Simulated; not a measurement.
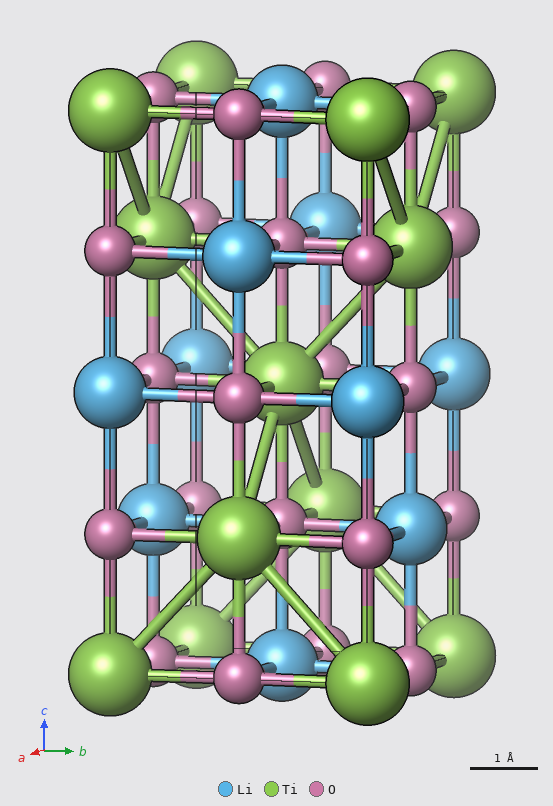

The crystal in a ball-and-stick representation, seen slightly off an axis. Lines trace the edges of the conventional unit cell. Cell: a = 4.07 Å, b = 4.07 Å, c = 8.50 Å, α = 90.00°, β = 90.00°, γ = 90.00°.

The model was built from a structure listed in the Materials Project. Earlier steps of the study may have refined or changed the cell and positions. The program was used for an electronic-structure calculation on it.

Question: Explain the picture.

Answer: The stoichiometry is LiTiO₂. Space group I4_1/amd (No. 141), lattice body-centred tetragonal. The cell comprises 4 formula units: 4 Li, 4 Ti, 8 O.

All computed values are from DFT PBE, scalar-relativistic, plane waves, PAW. Settings: a 420 eV plane-wave basis, k-points about 0.16 Å⁻¹ apart, Gaussian smearing of 0.1 eV, no spin polarisation.

Question: Does it come out as a metal, or with a gap?

Answer: A metal: bands cross the Fermi level.

Question: What does a Bader analysis give?

Answer: Li +0.88 e; Ti +1.90 e; O -1.39 e.

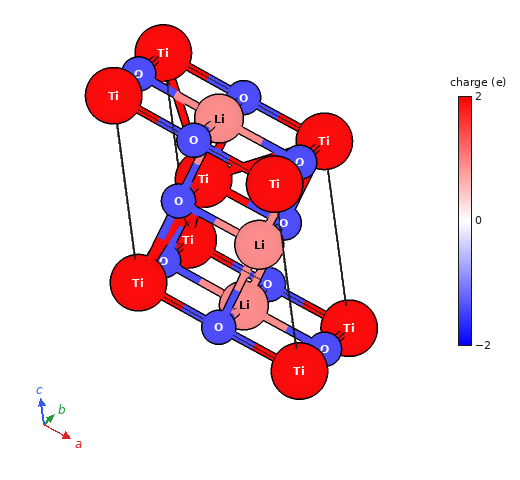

The atoms coloured by those charges. The run's cell of 8 atoms is drawn in a reduced setting, so axes and origin can differ from the first picture.

Question: Do the forces and the stress vanish for this geometry?

Answer: Yes. All forces vanish to within 0.01 eV/Å. The pressure is 0.0 GPa, close to zero.

Time and hardware: the PBE single point behind this (8 atoms in its input) took 2.9 min (wall time) on one thread of Intel Xeon Platinum 8259CL (Skylake/Cascade Lake), with a peak memory of 1.1 GiB. Launch command: `dft run input.yaml --threads 1 --pin off --max-ram 2560MiB --backend cpu --events-out ev --progress --plain --runs-dir out`. The host was shared, and the program was a development build.
